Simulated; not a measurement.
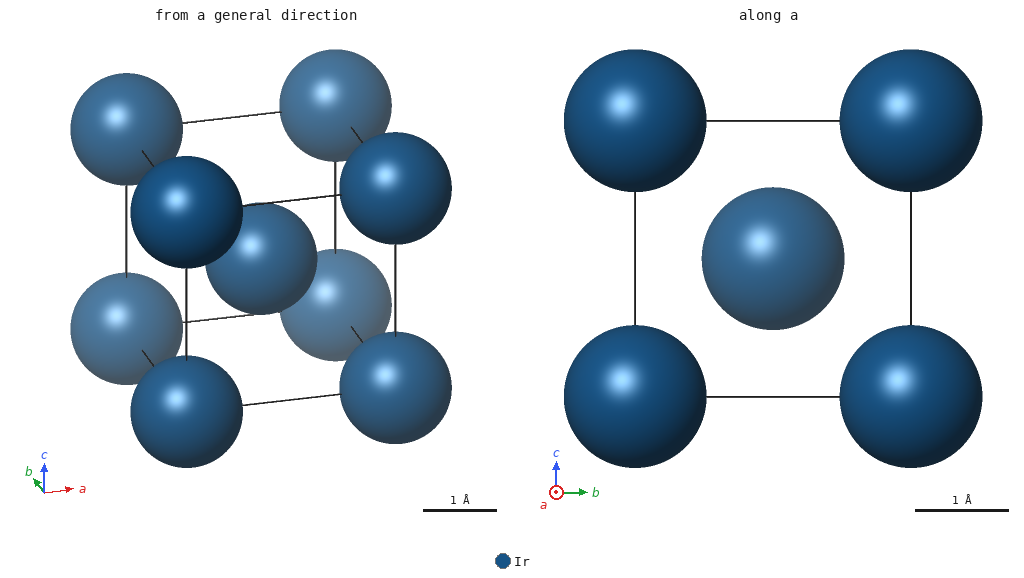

Crystal structure, spheres-only style, seen from a general direction and along the a axis. The lines enclose the conventional unit cell; boundary atoms appear with their images.

Determine the atoms per cell.

2 (iridium), counting shared atoms by their share.

Which Bravais lattice does it have?

Body-centred cubic.

Give the space group.

Im-3m (No. 229), with Ir on 2a.

Give the prototype.

Body-centred cubic (W type).

It derives from a structure as deposited in the Crystallography Open Database, with elements exchanged, so it need not be a known form of the compound. The cell was then strained or its atoms displaced on purpose. The program was used for an electronic-structure calculation on it.

At this level of theory the cell isn't at rest (compressed, at 51 GPa), so its distances can differ from those at equilibrium, the more so the softer the solid.

Time and hardware: the PBE single point behind this took 2.7 s (wall time) on one thread (processor not recorded). Launch command: `dft run input.yaml --threads 1 --pin off --max-ram 1331MiB --backend cpu --events-out ev --progress --plain --runs-dir out`. The program was a development build.
